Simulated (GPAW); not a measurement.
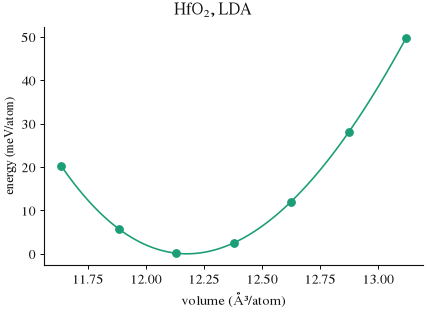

The plot gives the computed energy against volume for HfO₂, space group P4_2/mnm (No. 136).

Structure:
```cif
data_structure
_symmetry_space_group_name_H-M 'P 1'
_symmetry_Int_Tables_number 1
_cell_length_a 4.8135
_cell_length_b 4.8135
_cell_length_c 3.2054
_cell_angle_alpha 90.000
_cell_angle_beta 90.000
_cell_angle_gamma 90.000
_cell_volume 74.27
loop_
_atom_site_label
_atom_site_type_symbol
_atom_site_fract_x
_atom_site_fract_y
_atom_site_fract_z
_atom_site_occupancy
Hf1 Hf 0.50000 0.50000 0.50000 1
Hf2 Hf 0.00000 0.00000 0.00000 1
O1 O 0.80504 0.19496 0.50000 1
O2 O 0.69496 0.69496 0.00000 1
O3 O 0.30504 0.30504 0.00000 1
O4 O 0.19496 0.80504 0.50000 1
```

Method: PAW DFT in plane waves, on a grid or in atomic orbitals, no spin polarisation; energies at scaled volumes of the given cell, shape and fractions fixed, counted from the fit's minimum, third-order Birch-Murnaghan fit (GPAW 26.7.0). Level: LDA.

| setting | value |
| --- | --- |
| k mesh | 4×4×6 |
| occupations | Fermi–Dirac |
| smearing width | 0.05 eV |
| potentials | GPAW PAW data sets (gpaw data 1.2.1) |
| wave cutoff | 800 eV |
| program settings | basis pw |

This calculation gives: equilibrium volume 12.18 Å³/atom and bulk modulus 249 GPa.

Now Hf is replaced by Pb on all its sites, which gives PbO₂ in the same structure. How do these quantities change?

The equilibrium volume rises from 12.18 to 13.66 Å³/atom (+12 %) and the bulk modulus falls from 249 to 161 GPa (−35 %).

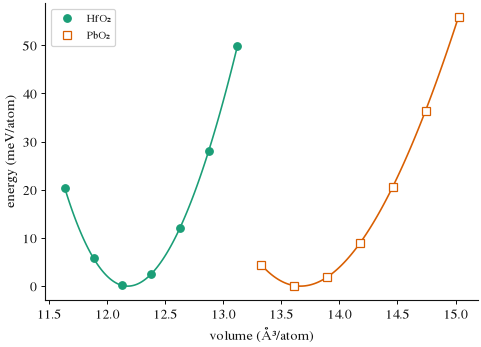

The two results together.

For HfO₂, limits of the calculation: the atomic fractions, and in a volume scan the shape, are frozen while scaling, which makes layered, chain and framework solids too stiff.

For PbO₂, limits of the calculation: spin-orbit coupling left out, heavy elements; the atomic fractions, and in a volume scan the shape, are frozen while scaling, which makes layered, chain and framework solids too stiff.

V0 and the bulk modulus come from third-order Birch–Murnaghan fits.

Of two timed runs behind this (LDA equation of state; inputs of 6 atoms), the shorter took 8 min of wall time and the longer 9.7 min, on one thread of AMD EPYC 7R43 (Zen 3) or Arm Neoverse V2. The hosts were shared with other jobs.
